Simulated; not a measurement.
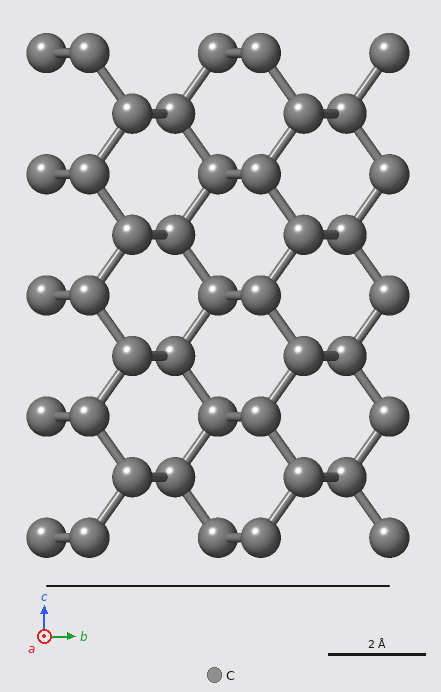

Reference structure: a (1 1 0) slab of C as cut from the relaxed bulk. A ball-and-stick model of the 3 × 2 repeat of the cell, outlined in the plane, without the vacuum, seen along the a axis.

All numbers below come from an electronic-structure code, DFT PBEsol, scalar-relativistic, plane waves, PAW. Set-up: plane-wave cutoff 420 eV; occupations gaussian; no spin polarisation. The k-mesh is chosen for each cell (12×12×12, 11×8×1). Smearing widths differ between the runs.

Now this is done to it. The atoms of the slab are relaxed at the bulk's in-plane cell.

Question: What does the calculation give for the changed structure?

Answer: The surface energy (mean of the two faces) falls from 7.17 to 5.61 J/m². The top spacing, between the C2 and C2 planes, goes from 1.26 to 1.06 Å (−16.0 %), the bottom one (C2 to C2) from 1.26 to 1.06 Å (−16.0 %). The cell doesn't change. The largest moves relative to the layer's centre, 0.20 Å, are those of C atoms. Among the bonded contacts that change: C–C 1.539 → 1.428 to 1.586 Å.

Drawn alike, the variant:

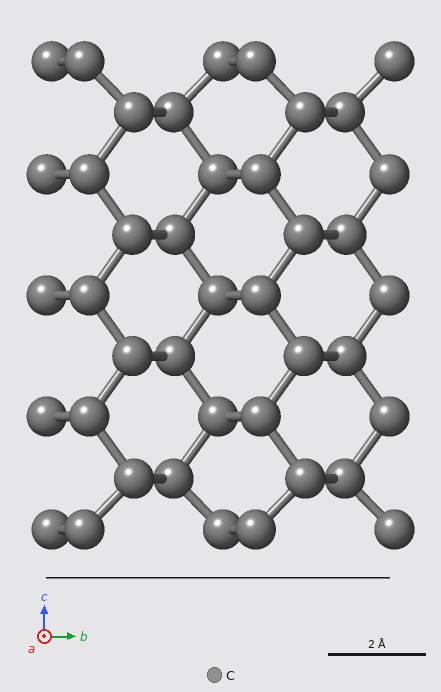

Wall time of the runs, where recorded: PBEsol single point (2 runs, 2 to 18 atoms), 0.74 to 8.1 s each on 1 to 2 threads; PBEsol relaxation (18 atoms), 49 s on 2 threads. They ran on AMD EPYC 9R45 (Zen 5) or Intel Xeon 6975P-C (Granite Rapids). This isn't a like-for-like benchmark. The hosts were shared, and the program was a development build.
